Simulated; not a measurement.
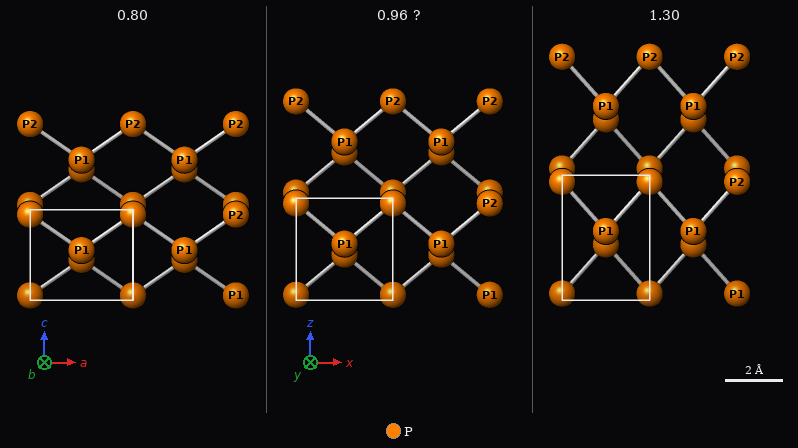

A scan of solid P (Imma): the ratio of the cell's length along z to its lengths across, counted as 1 for the reference, is changed at fixed volume (a c/a path), with the atoms kept at their fractional coordinates. x, y and z are the Cartesian axes of the input. Style: ball-and-stick. Shown: the conventional cell (2 times the calculation's cell), repeated 2 × 2 × 2 with one cell outlined, along the b axis. Lengths and directions refer to the drawn axes.

Theory: DFT LDA, scalar-relativistic, plane waves, PAW. Set-up: plane-wave cutoff 650 eV; k-point mesh 20 × 20 × 20; occupations gaussian; smearing width 0.15 eV; no spin polarisation. Energies (free energies at the smearing named) are counted from the cell as listed in its source, which wasn't relaxed.

```json
{"axial ratio over its reference value": "0.80", "E − E(ref) (meV/atom)": "238.5"}
{"axial ratio over its reference value": "0.85", "E − E(ref) (meV/atom)": "133.9"}
{"axial ratio over its reference value": "0.92", "E − E(ref) (meV/atom)": "36.2"}
{"axial ratio over its reference value": "0.96", "E − E(ref) (meV/atom)": "?"}
{"axial ratio over its reference value": "1.00", "E − E(ref) (meV/atom)": "0.0"}
{"axial ratio over its reference value": "1.05", "E − E(ref) (meV/atom)": "9.9"}
{"axial ratio over its reference value": "1.10", "E − E(ref) (meV/atom)": "35.0"}
{"axial ratio over its reference value": "1.20", "E − E(ref) (meV/atom)": "111.7"}
{"axial ratio over its reference value": "1.30", "E − E(ref) (meV/atom)": "213.7"}
```

### Estimate the missing energy from the other rows, and compare with the calculation.

A straight line between the two neighbours gives 18.1 meV/atom. A cubic through the four nearest rows (0.85, 0.92, 1.00, 1.05) gives, with Lagrange weights, (−0.0686)(133.9) + (0.5440)(36.2) + (0.6600)(0.0) + (−0.1354)(9.9) = 9.2 meV/atom. The calculation gives 8.6 meV/atom, so the cubic is 0.6 meV/atom too high and the straight line 9.5 meV/atom too high, as the curve bends upwards here.

The whole profile:

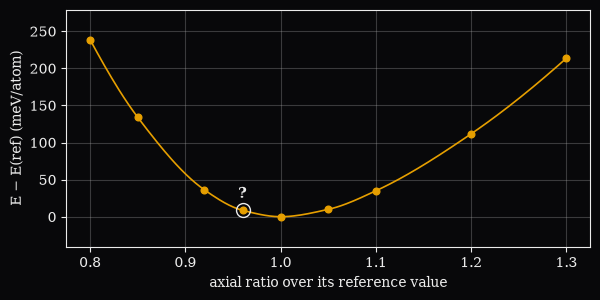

Time and hardware: 9 of the runs behind this (LDA single point; inputs of 2 atoms) took 36 to 54 s of wall time each (median 38 s), on one thread of Intel Xeon Platinum 8259CL (Skylake/Cascade Lake). Launch command: `dft run input.yaml --threads 1 --pin off --max-ram 2560MiB --backend cpu --events-out ev --progress --plain --runs-dir out`. The hosts were shared, and the program was a development build.
